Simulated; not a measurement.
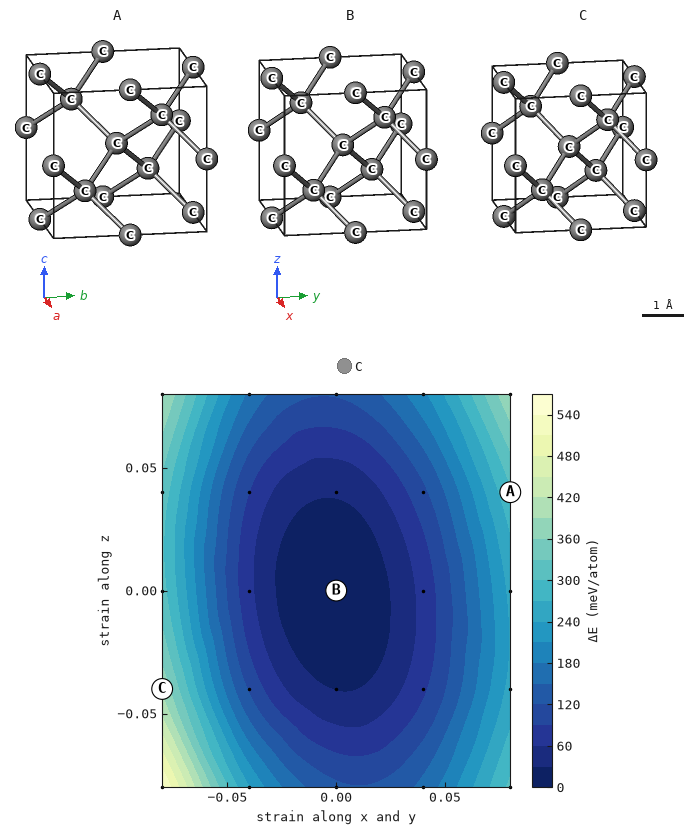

A scan of crystalline C (Fd-3m): the cell is strained equally along x and y and separately along z, with the atoms kept at their fractional coordinates. x, y and z are the Cartesian axes of the input. The map is interpolated between the computed points (dots). The lettered frames are marked on it. The picture is a ball-and-stick view of the conventional cell (4 times the calculation's cell), seen slightly off an axis. Lengths and directions refer to the drawn axes.

Theory: DFT r2SCAN, scalar-relativistic, plane waves, PAW. Set-up: plane-wave cutoff 500 eV; k-point mesh 12 × 12 × 12; occupations gaussian; smearing width 0.05 eV; no spin polarisation. Energies (free energies at the smearing named) are counted from the cell as listed in its source, which wasn't relaxed.

What does the map show?

In pairs of (strain along x and y; strain along z): the lowest computed point lies at (0.000, 0.000) (0 meV/atom), the highest at (−0.080, −0.080) (541 meV/atom). The valley is tilted: raising the in-plane strain is made harder by raising the strain along z. Over the ranges scanned the energy rises more along the first axis, the in-plane strain. The pressure runs from −68.2 GPa at (0.080, 0.080) to 170.9 GPa at (−0.080, −0.080). The frames lie at A (0.080, 0.040): 295 meV/atom, B (0.000, 0.000): 0 meV/atom, C (−0.080, −0.040): 383 meV/atom.

The computed points:

Rows: strain along x and y; columns: strain along z; values in meV/atom.

```tsv
	−0.080	−0.040	0.000	0.040	0.080
−0.080	541	383	312	318	393
−0.040	241	116	68	90	174
0.000	127	29	0	34	123
0.040	160	84	70	112	204
0.080	307	250	247	295	387
```

Cost: 25 of the runs behind this (r2SCAN single point; inputs of 2 atoms) took 1.4 to 4.5 s of wall time each (median 2.8 s), on one thread of Intel Xeon Platinum 8259CL (Skylake/Cascade Lake). Launch command: `dft run input.yaml --threads 1 --pin off --max-ram 2560MiB --backend cpu --events-out ev --progress --plain --runs-dir out`. The hosts were shared with other jobs. The program was a development build.
